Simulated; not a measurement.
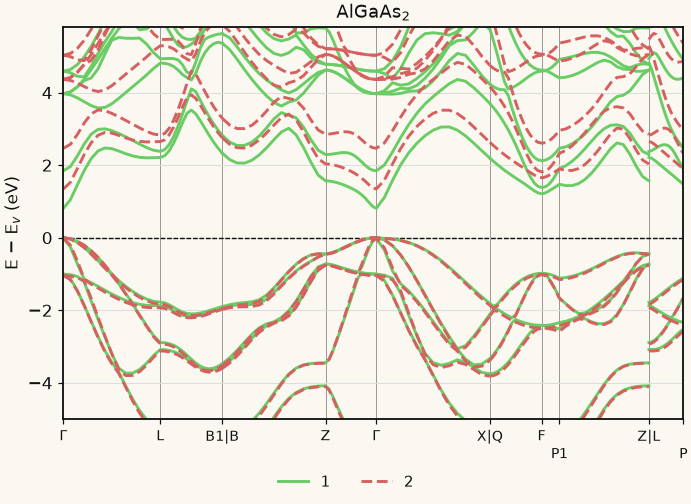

Band structures of AlGaAs₂, space group R3m, 4 atoms in the primitive cell (a = 4.011 Å, c = 19.638 Å (hexagonal axes)), by two methods on the same cell. Each is counted from its own valence-band top.

Which curve is which? The methods: r2SCAN, PBEsol.

1 is PBEsol; 2 is r2SCAN. PBEsol gives a gap of 0.81 eV along the path and r2SCAN gives a gap of 1.34 eV along the path.

Settings. PBEsol: built-in PAW, no spin polarisation, no spin-orbit coupling, 8×8×8 k mesh, 420 eV cutoff, Fermi-Dirac smearing of 0.05 eV. r2SCAN: built-in PAW, no spin polarisation, no spin-orbit coupling, 8×8×8 k mesh, 500 eV cutoff, Fermi-Dirac smearing of 0.05 eV.

In reduced coordinates of the cell that was run, L is (0.5, 0, 0), B1 is (0.5, 0.188, −0.188), B is (0.812, 0.5, 0.188), Z is (0.5, 0.5, 0.5), X is (0.344, 0, −0.344), Q is (0.656, 0.344, 0), F is (0.5, 0.5, 0), P1 is (0.656, 0.656, 0.188) and P is (0.812, 0.344, 0.344). Spin-orbit coupling is left out, which matters for As. The PAW data sets were made with another functional. LDA, GGA and most meta-GGA functionals understate gaps. The cell comes from a database of computed structures, and whether it is the stable form of this composition wasn't checked.

Wall times with 4 atoms in the input: r2SCAN band structure, 23 s on 2 threads of Intel Xeon 6975P-C (Granite Rapids); PBEsol band structure, 44 s on one thread of Intel Xeon at 2.3 GHz. The times give a sense of scale, and aren't a controlled comparison. The hosts were shared, so the times are rough. The program was a development build.
